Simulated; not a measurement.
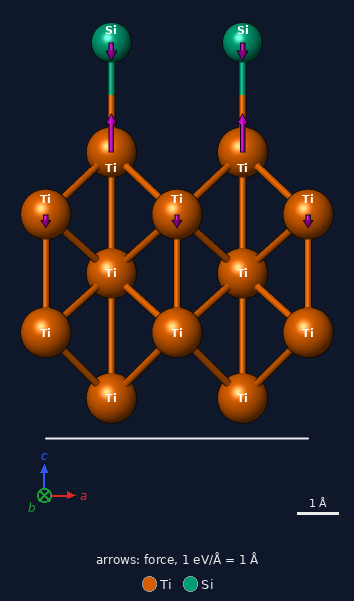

Starting geometry of a slab of composition Ti5Si (cut from the Im-3m phase) with the computed forces as purple arrows. The picture is a ball-and-stick view of the 2 × 2 repeat of the cell, outlined in the plane, without the vacuum, seen along the b axis.

Case: Si put at a top Ti site. The slab is the (1 0 0) face of Ti with Si on it. 2 atoms are held fixed.

The calculation used an electronic-structure code, DFT r2SCAN, scalar-relativistic, plane waves, PAW.

Input
```yaml
crystal:
  lattice:
    - [3.2517897406, 0.0, 0.0]
    - [0.0, 3.2517897406, 0.0]
    - [0.0, 0.0, 25.5035794812]
  atoms:
    - { symbol: Ti, position: [0.5, 0.5, 0.3332865493] }
    - { symbol: Ti, position: [0.0, 0.0, 0.3970381835] }
    - { symbol: Ti, position: [0.5, 0.5, 0.4546167443] }
    - { symbol: Ti, position: [0.0, 0.0, 0.5118512357] }
    - { symbol: Ti, position: [0.5, 0.5, 0.5721829362] }
    - { symbol: Si, position: [0.5, 0.5, 0.6788346319] }
basis:
  ecutwfc: 500
kpoints:
  mp_grid: { grid: [9, 9, 1] }
hamiltonian:
  xc: r2scan
scf:
  occupations: { method: gaussian, width: 0.1 }
output:
  forces: true
  eigenvalues: true
  write_density: true
  write_potential: true
  elf: true
  volumetric_format: npy
relax:
  adjacent_minimum: "off"
  f_tol: 0.03
  max_steps: 70
  constraints: [{ sites: [0, 1] }]
efield:
  axis: 3
  dipole_correction: true
  ramp_width: 0.04
```

Run as
```bash
dft run input.yaml --threads 2 --pin off --max-ram 5120MiB --backend cpu --events-out ev --progress --plain --runs-dir out
```

What follows when this structure is relaxed?

It isn't relaxed: the largest force vector, on Ti5, is 0.97 eV/Å. The final displacements have little in common with the starting forces (cosine between the two patterns 0.29). Ti5 moves most: 0.34 Å along the normal (+c). Largest moves by element: Ti 0.34 Å, Si 0.20 Å. The cell stays as it was. Near-neighbour distances that change, for instance: Ti2–Ti4 2.928 → 3.166 Å, Ti3–Ti5 2.998 → 3.235 Å, Ti5–Si6 2.720 → 2.580 Å, Ti1–Ti3 3.094 → 3.198 Å. Bond angles that change, for instance: Ti4–Ti5–Ti4 112.4° → 109.0°. The energy falls by 82.1 meV per cell of the calculation in 5 accepted moves (6 points after the start). The largest force component left free by the constraints goes from 0.97 to 0.014 eV/Å. The line search rejected the trial step at point 4 of the run, counted from 0.

Limits of the set-up: the periodic images lie only 3.3 Å apart, so the values are limited by the cell's size.

Time and hardware: the r2SCAN relaxation behind this (6 atoms in its input) needed 2.9 min on 2 threads of Arm Neoverse V1, with a peak memory of 0.92 GiB. The host was shared with other jobs. The program was a development build.
